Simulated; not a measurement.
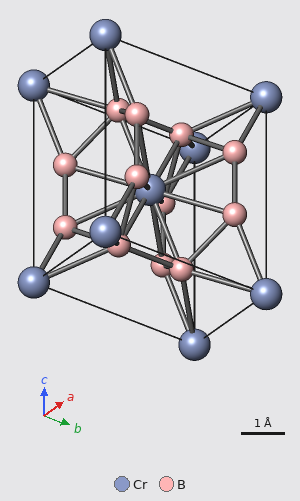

Lattice vibrations of a crystal of CrB4, at the zone centre. Style: ball-and-stick. Shown: the conventional cell (2 times the calculation's cell), from a free direction. Lengths and directions refer to the drawn axes.

Method: DFT PBE, scalar-relativistic, plane waves, PAW. Settings: plane-wave cutoff 420 eV; k-point mesh 16 × 16 × 16; occupations fermi dirac; smearing width 0.15 eV; no spin polarisation.

The frequencies depend somewhat on the k-mesh and the smearing.

Q: List the optical modes.

A: The calculation's cell holds 5 atoms, so there are 12 optical modes, in 12 levels. The optical modes span 2B₂u + B₃u + A_u + 2B₁u + 2B₃g + B₁g + 2A_g + B₂g. No level is unstable.

```json
{"level": "1", "symmetry": "B₂u", "frequency (cm⁻¹)": "395", "activity": "infrared-active"}
{"level": "2", "symmetry": "B₃u", "frequency (cm⁻¹)": "401", "activity": "infrared-active"}
{"level": "3", "symmetry": "A_u", "frequency (cm⁻¹)": "471", "activity": "silent"}
{"level": "4", "symmetry": "B₁u", "frequency (cm⁻¹)": "478", "activity": "infrared-active"}
{"level": "5", "symmetry": "B₃g", "frequency (cm⁻¹)": "488", "activity": "Raman-active"}
{"level": "6", "symmetry": "B₁g", "frequency (cm⁻¹)": "632", "activity": "Raman-active"}
{"level": "7", "symmetry": "B₁u", "frequency (cm⁻¹)": "674", "activity": "infrared-active"}
{"level": "8", "symmetry": "A_g", "frequency (cm⁻¹)": "679", "activity": "Raman-active"}
{"level": "9", "symmetry": "B₂g", "frequency (cm⁻¹)": "706", "activity": "Raman-active"}
{"level": "10", "symmetry": "B₃g", "frequency (cm⁻¹)": "711", "activity": "Raman-active"}
{"level": "11", "symmetry": "B₂u", "frequency (cm⁻¹)": "845", "activity": "infrared-active"}
{"level": "12", "symmetry": "A_g", "frequency (cm⁻¹)": "935", "activity": "Raman-active"}
```

The crystal is a metal, so free carriers screen the infrared response.

The modes drawn as arrows, 6 of the levels:

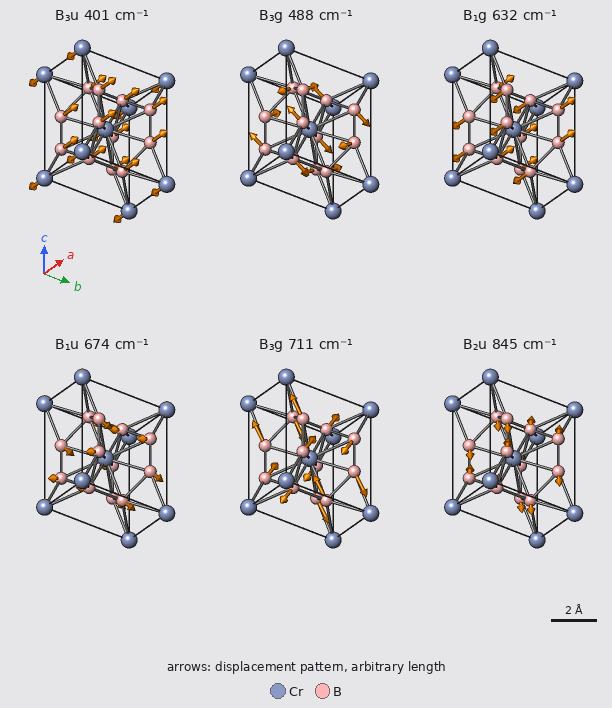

Run time: the PBE phonon run behind this took 6.8 min of wall time on one thread of AMD EPYC 9R45 (Zen 5), with a peak memory of 2.1 GiB. The command was `dft run input.yaml --threads 1 --pin off --max-ram 2560MiB --backend cpu --events-out ev --progress --plain --runs-dir out`. The host was shared, so the time is rough. The program was a development build.
